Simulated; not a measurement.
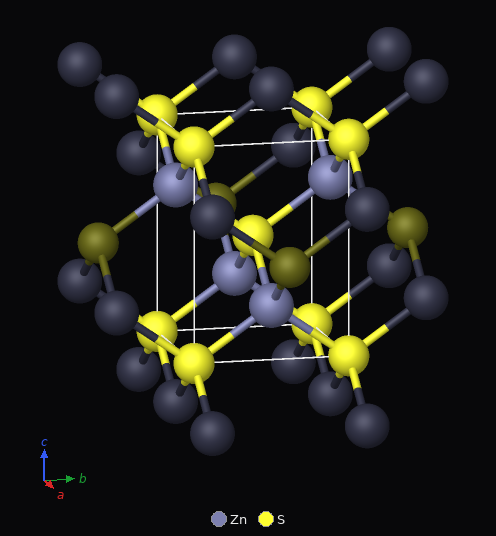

The figure gives a ball-and-stick picture of the atoms, viewed slightly off an axis. The conventional unit cell is drawn as a box. Outside the box, the atoms bonded to those within are drawn, in fainter colours.

ZnS, space group I-4m2 (No. 119), a = 3.810 Å, b = 3.810 Å, c = 5.301 Å, α = 90.00°, β = 90.00°, γ = 90.00°. The structure was taken from a structure based on an entry of the Crystallography Open Database. The cell was then strained or its atoms displaced on purpose. It was run through an electronic-structure code as a DFT input.

This one geometry was computed with an electronic-structure code (DFT, plane waves, PAW) at three levels of theory: r2SCAN, HSE06 and PBE. It was relaxed with r2SCAN and then strained.

**Which level gives the highest pressure at this volume, and what does that say about its equilibrium volume?**

Highest: PBE (3.6 GPa), which points to the largest equilibrium volume. Lowest, with the smallest volume: r2SCAN (1.4 GPa). Levels within 0.5 GPa of each other can't be told apart.

**How does the band gap change with the level of theory?**

PBE: a gap of 2.18 eV, direct; r2SCAN: a gap of 2.74 eV, direct; HSE06: a gap of 3.42 eV, direct.

**Collect the results in a table.**

| level | cutoff (eV) | k-mesh of the run's cell | gap (eV) | pressure (GPa) |
| --- | --- | --- | --- | --- |
| r2SCAN | 500 | 8×8×8 | 2.74 | 1.4 |
| HSE06 | 420 | 6×6×6 | 3.42 | 3.0 |
| PBE | 420 | 8×8×8 | 2.18 | 3.6 |

Gaps are taken on the k-mesh, the band path or extra points of each run.

Wall times with 2 atoms in the input: PBE single point, 0.82 s; r2SCAN single point, 1.8 s; HSE06 single point, 19 s. They ran on 4 threads of Intel Xeon Platinum 8488C (Sapphire Rapids). Launch command: `dft run input.yaml --threads 4 --pin off --max-ram 5529MiB --backend cpu --events-out ev --progress --plain --runs-dir out`. The times give a sense of scale, and aren't a controlled comparison. The hosts were shared, and the program was a development build.
